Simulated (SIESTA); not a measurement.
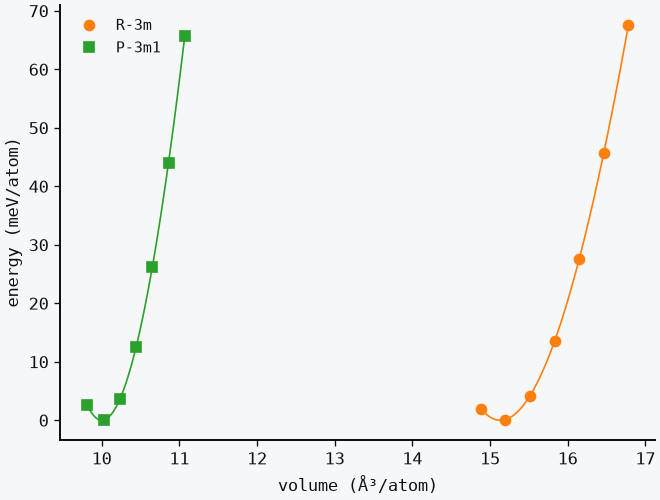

The figure shows the energy against volume, with one curve for each structure, for NiO₂. Each energy curve has its own zero, so the curves don't rank the structures.

Calculation (SIESTA 5.4.2): DFT in numerical atomic orbitals with pseudopotentials, collinear spins; energies at scaled volumes of the given cell, shape and fractions fixed, counted from the fit's minimum, third-order Birch-Murnaghan fit. Level: LDA, collinear spin.

occupations Fermi–Dirac; smearing width 0.05 eV; potentials PseudoDojo 0.4 standard, converted to PSML, two zetas on semicore shells.

Settings that differ: R-3m: k mesh 8×8×8; P-3m1: k mesh 8×8×4.

Give the values behind the plot as a table.

R-3m:
```
volume (Å³/atom)  energy (meV/atom)
           14.88               1.98
           15.20               0.12
           15.52               4.21
           15.83              13.58
           16.15              27.60
           16.47              45.75
           16.78              67.62
```

P-3m1:
```
volume (Å³/atom)  energy (meV/atom)
            9.82               2.53
           10.03               0.02
           10.23               3.59
           10.44              12.51
           10.65              26.16
           10.86              44.02
           11.07              65.65
```

Limits of the calculation: mulliken charges of long orbitals; short basis over semicore shells; the atomic fractions, and in a volume scan the shape, are frozen while scaling, which makes layered, chain and framework solids too stiff.

Wall time of the runs with 3 atoms in the input, where recorded: LDA single point (6 runs), 4.5 to 5.5 min each; LDA equation of state (2 runs), 6.1 to 35 min each. They ran on one thread of Arm Neoverse V2 or Intel Xeon Platinum 8375C (Ice Lake). This isn't a like-for-like benchmark. The hosts were shared, so the times are rough.
